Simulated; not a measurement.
# Energy of P along a shift of atoms along one path

System: P (P2/m, 8 atoms in the cell).
Method: DFT r2SCAN, scalar-relativistic, plane waves, PAW, no spin polarisation.

The 5 runs differ only in the geometry, by a shift of atoms along one path in a fixed cell. The shift s is measured from run 3: P3 moves along the Cartesian direction (0.00, −0.02, 1.00), and P2, P5 and P8 with it in fixed proportion. The structure derives from a Materials Project entry.

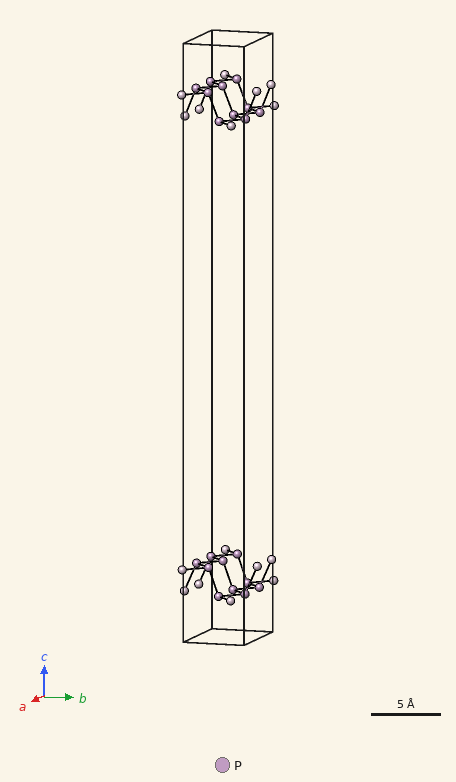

Figure 1. The structure of run 3 (ball-and-stick view of the 2 × 1 repeat of the cell, with the vacuum cut short, seen slightly off an axis; neighbours outside the cell are drawn fainter).

## Input of run 3
```yaml
crystal:
  lattice:
    - [-3.2904850351, 0.0, 0.0]
    - [0.0, 0.0, -4.636128024]
    - [0.0, -69.7172016541, 0.0]
  atoms:
    - { symbol: P, position: [0.0, 0.4085167918, 0.0149367286] }
    - { symbol: P, position: [0.0, 0.4182215086, 0.5149247959] }
    - { symbol: P, position: [0.0, 0.5817784914, 0.4850752041] }
    - { symbol: P, position: [0.0, 0.5914832082, 0.9850632714] }
    - { symbol: P, position: [0.5, 0.898812075, 0.4850513387] }
    - { symbol: P, position: [0.5, 0.9085167918, 0.9850632714] }
    - { symbol: P, position: [0.5, 0.0914832082, 0.0149367286] }
    - { symbol: P, position: [0.5, 0.101187925, 0.5149486613] }
basis:
  ecutwfc: 500
kpoints:
  mp_grid: { grid: [8, 6, 1] }
hamiltonian:
  xc: r2scan
scf:
  occupations: { method: gaussian, width: 0.05 }
output:
  forces: true
  stress: true
  eigenvalues: true
```

Command:
```bash
dft run input.yaml --threads 2 --pin off --max-ram 5120MiB --backend cpu --events-out ev --progress --plain --runs-dir out
```

Run 2 differs from it as follows:
```diff
-    - { symbol: P, position: [0.0, 0.4182215086, 0.5149247959] }
-    - { symbol: P, position: [0.0, 0.5817784914, 0.4850752041] }
+    - { symbol: P, position: [0.0, 0.414986603, 0.5149287735] }
+    - { symbol: P, position: [0.0, 0.585013397, 0.4850712265] }
-    - { symbol: P, position: [0.5, 0.898812075, 0.4850513387] }
+    - { symbol: P, position: [0.5, 0.9020469806, 0.4850553163] }
-    - { symbol: P, position: [0.5, 0.101187925, 0.5149486613] }
+    - { symbol: P, position: [0.5, 0.0979530194, 0.5149446837] }
```

## Results, with one run withheld

```csv
run,shift s of P3 (Å),"free energy per atom, from the lowest run given (meV)",pressure (GPa),gap on the mesh (eV),force along the path (eV/Å)
1,−0.1050,2.47,0.01,1.08,1.502
2,−0.0150,?,?,?,?
3,0.0000,0.00,0.00,1.08,−1.130
4,0.0300,5.63,0.01,0.98,−1.869
5,0.0600,13.99,0.03,0.78,−2.588
```

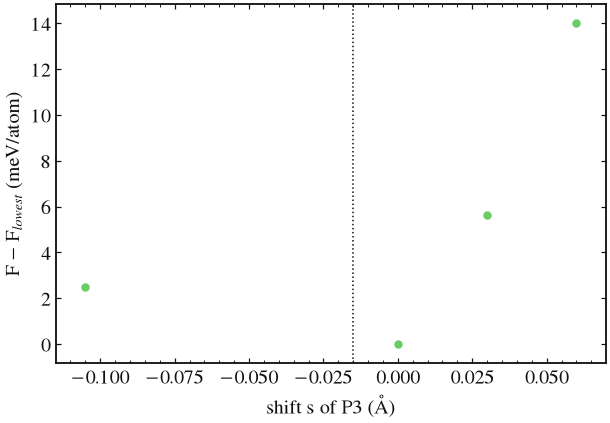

Figure 2. Free energy per atom of the runs given; the dotted line marks run 2.

Estimate the energy of run 2 from the others.

A quadratic polynomial in the coordinate, fitted to the 4 runs given, misses them by at most 0.02 meV per atom. With x = s + 0.0037, it reads F = −0.4818 + 128.32 x + 1554.3 x² (meV per atom). At run 2 it gives −1.73 meV per atom, and the run itself gives −1.77. The slope of the fit gives a force −dF/ds of −0.746 eV/Å along the path (summed over the atoms that move), and the printed forces give −0.755 eV/Å. The fit has its minimum at s = −0.0450 Å. The gap on the mesh lies between 0.78 eV (run 5) and 1.09 eV (run 2); run 2 has 1.09 eV. These are gaps of this functional on this mesh, which can miss the band edges; they aren't the measured gap.

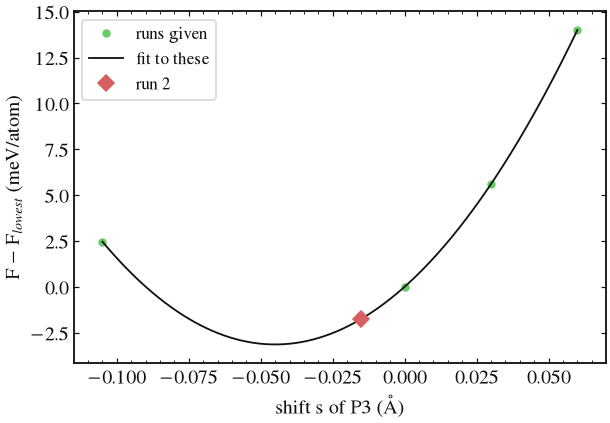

Figure 3. The fit and the withheld run.

## Output, shortened to warnings, some set-up lines, iterations and results (run 2)
```
Basis set: ecut = 500 eV, 26877 PW (Γ), exchange–correlation on 96×144×2048 points (64 copies of the dense FFT grid, shifted against one another)
Symmetry: 4 space group operations
k-points: 20 of 48
Initial density: superposition of atomic densities (neutral atoms: chi_scale 0, normalization atom), corrected by the library's trained network
[...]
SCF iter   1: F=—  HF=-6072.980243 eV  |F-HF|=—  |Δ(HF+E_count)|=         —  Δρ=2.04e-3  dr2=6.66e-2  dr2_τ=6.60e-2  ethr=1.77e-3  ⟨swp⟩=12.6  Hψ=4319  notcnv=0  defer=2
SCF iter   2: F=—  HF=-6073.025613 eV  |F-HF|=—  |Δ(HF+E_count)|=   4.54e-2  Δρ=9.70e-4  dr2=6.97e-3  dr2_τ=2.27e-4  ethr=1.67e-4  ⟨swp⟩=3.0  Hψ=1246  notcnv=0  defer=66
SCF iter   3: F=—  HF=-6073.026617 eV  |F-HF|=—  |Δ(HF+E_count)|=   1.00e-3  Δρ=3.24e-4  dr2=8.46e-4  dr2_τ=2.73e-5  ethr=1.74e-5  ⟨swp⟩=2.6  Hψ=878  notcnv=0  defer=26
SCF iter   4: F=—  HF=-6073.026948 eV  |F-HF|=—  |Δ(HF+E_count)|=   3.31e-4  Δρ=6.58e-5  dr2=4.52e-5  dr2_τ=2.09e-6  ethr=2.12e-6  ⟨swp⟩=2.3  Hψ=882  notcnv=0  defer=26
SCF iter   5: F=—  HF=-6073.027079 eV  |F-HF|=—  |Δ(HF+E_count)|=   1.31e-4  Δρ=1.55e-5  dr2=4.21e-6  dr2_τ=1.64e-7  ethr=1.13e-7  ⟨swp⟩=2.4  Hψ=977  notcnv=0  defer=26
SCF iter   6: F=—  HF=-6073.027082 eV  |F-HF|=—  |Δ(HF+E_count)|=   2.93e-6  Δρ=5.86e-6  dr2=5.87e-7  dr2_τ=2.20e-8  ethr=1.05e-8  ⟨swp⟩=2.4  Hψ=875  notcnv=0  defer=26
SCF iter   7: F=-6073.027083 eV  HF=-6073.027083 eV  |F-HF|=9.16e-8  |Δ(HF+E_count)|=   7.47e-7  Δρ=1.34e-6  dr2=2.28e-8  dr2_τ=4.46e-10  ethr=2.50e-10  ⟨swp⟩=11.8  Hψ=3220  …
SCF 1 converged in 7 iterations: F = -6073.027083 eV  dr2 = 2.28e-8
SCF converged after 7 iterations
Free energy (F): -6073.027083 eV
Harris-Foulkes:  -6073.027083 eV  (|F-HF|=9.16e-8)
Internal energy: -6073.027083 eV  (E = F + TS)
E sigma→0 (E₀):  -6073.027083 eV
Fermi energy:    -2.914281 eV
--- Per-component energies (eV) ---
  E_band       = -398.413359
  E_kinetic    = 558.470495
  E_local      = -21989.069046  (includes V_loc(G=0)·N_el)
  E_nonlocal   = 266.409377
  E_hartree    = 10661.246005
  E_xc         = -464.534736
  E_vxc        = -518.878772  (∫ρ·V_xc dr)
  E_paw        = -4606.111236  (= ΣΔE_a)
  E_vpaw       = -62.707043  (= ΣTr[D̂ρ^β])
  E_aug_tail   = 0.000004  (compensation charges beyond the density's cutoff)
  E_vtau       = 24.859491  (kinetic-family band-sum trace: ∫τ·v_τ [+ j·A + Jᵃ·Aᵃ] dr)
  E_ewald      = 9501.288792
  E_core_change = -0.726737  (= ΣΔE_core)
  E_smearing   = -0.000000  (= −TS)
  E_closure    = 0.000000  (closes the sum)
  Σ components = -6073.027083   (vs F -6073.027083, Δ=0.00e0)
--- Forces (eV/Å), atoms counted from 1 ---
  atom   1  P      0.00000000     0.00022011     0.00044276
  atom   2  P      0.00000000    -0.01324251     0.18988469
  atom   3  P      0.00000000     0.01324251    -0.18988469
  atom   4  P      0.00000000    -0.00022011    -0.00044276
  atom   5  P      0.00000000     0.00686153    -0.18757357
  atom   6  P      0.00000000    -0.00022065     0.00044264
  atom   7  P      0.00000000     0.00022065    -0.00044264
  atom   8  P      0.00000000    -0.00686153     0.18757357
  max |Σ_I F_I| component: 2.78e-17 eV/Å
--- Stress (GPa, compression-positive) ---
        0.003206       0.000000       0.000000
        0.000000       0.006185      -0.118426
        0.000000      -0.118426      -0.004353
  P = ⅓ Tr σ = 0.0017 GPa (0.017 kbar)
```

Time and hardware: 5 timed runs behind this (r2SCAN single point; inputs of 8 atoms) took 35 to 37 s of wall time each (median 36 s), on 2 threads of Arm Neoverse V2. The hosts were shared with other jobs. The program was a development build.
